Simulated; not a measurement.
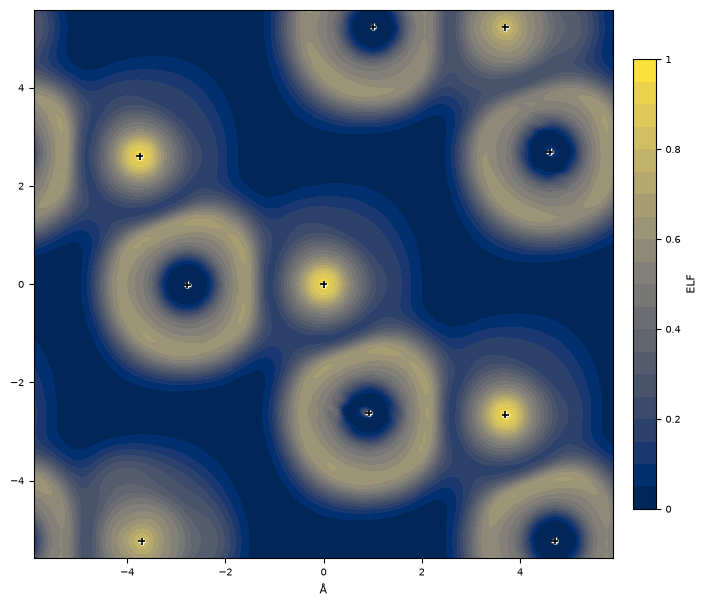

The ELF on a plane through atoms (crosses mark nuclei in the plane).

The calculation used DFT LDA, scalar-relativistic, plane waves, PAW.

Candidates:
A. MoS2, a = 3.12 Å, b = 3.12 Å, c = 12.08 Å, α = 90.00°, β = 90.00°, γ = 120.00°. Space group P6₃/mmc; a structure from a database of computed crystals, not necessarily the ambient phase; computed without spin polarisation.
B. Cd15Te16Au (cell charge −1, with a compensating background) (cell with a defect), a = 11.10 Å, b = 11.10 Å, c = 11.10 Å, α = 109.47°, β = 109.47°, γ = 109.47°. 

### Which system is this?

Candidate B: Cd15Te16Au on the (001) plane of the calculation cell, which holds Au, Cd and Te. Te–Au (2.69 Å): the ELF is about 0.40 at the midpoint and 0.25 at its lowest between the atoms; no shared electron pair shows on this line. Cd–Te (2.76 Å): the ELF is about 0.50 at the midpoint and 0.20 at its lowest between the atoms.

Wall time of the runs: LDA cell relaxation (6 atoms), 7.3 s; LDA relaxation (32 atoms), 3.9 min. They ran on 4 threads of Intel Xeon at 2.7 GHz. This isn't a like-for-like benchmark. The hosts were shared, so the times are rough. The program was a development build.
